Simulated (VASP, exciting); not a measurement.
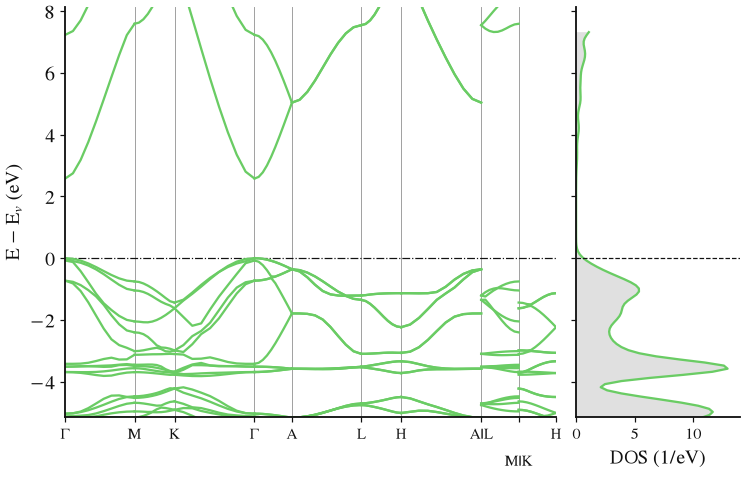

Band structure and density of states. Energies are counted from the top of the valence band. The DOS curve is built from the levels of the k mesh with Gaussians 0.55 eV wide, which also blur the band edges; ripples of that width can come from the mesh.

### Which of these calculations gave it?
A. wurtzite ZnO, space group P6_3mc, 4 atoms in the cell (a = 3.249 Å, c = 5.206 Å (hexagonal axes)); TB-mBJ
B. hcp Zr, space group P6_3/mmc, 2 atoms in the cell (a = 3.232 Å, c = 5.147 Å (hexagonal axes)); LDA+SOC
C. CsCl-type TiPd, space group Pm-3m (No. 221), 2 atoms in the cell (cubic a = 3.180 Å); PBE+SOC

A. The material is gapped. The gap along this path is 2.58 eV and direct: both edges lie at Γ. Two bands meet at the valence-band top at Γ: it is doubly degenerate (spin aside). The next level lies only 0.08 eV lower. The direct gaps are 2.58 eV at Γ, 8.76 eV at L and 8.35 eV at M. A hexagonal (primitive) lattice: the path Γ–M–K–Γ–A–L–H–A|L–M|K–H runs through the special points of its Brillouin zone.

Level of theory: TB-mBJ, VASP PAW PBE potentials, release 64 (Zn, O), no spin polarisation, no spin-orbit coupling, 10×10×6 k mesh, 520 eV cutoff, Gaussian smearing of 0.02 eV; code VASP 6.6.1.

The PAW data sets were made with another functional. This is a model potential built to give gaps, with no total energy.
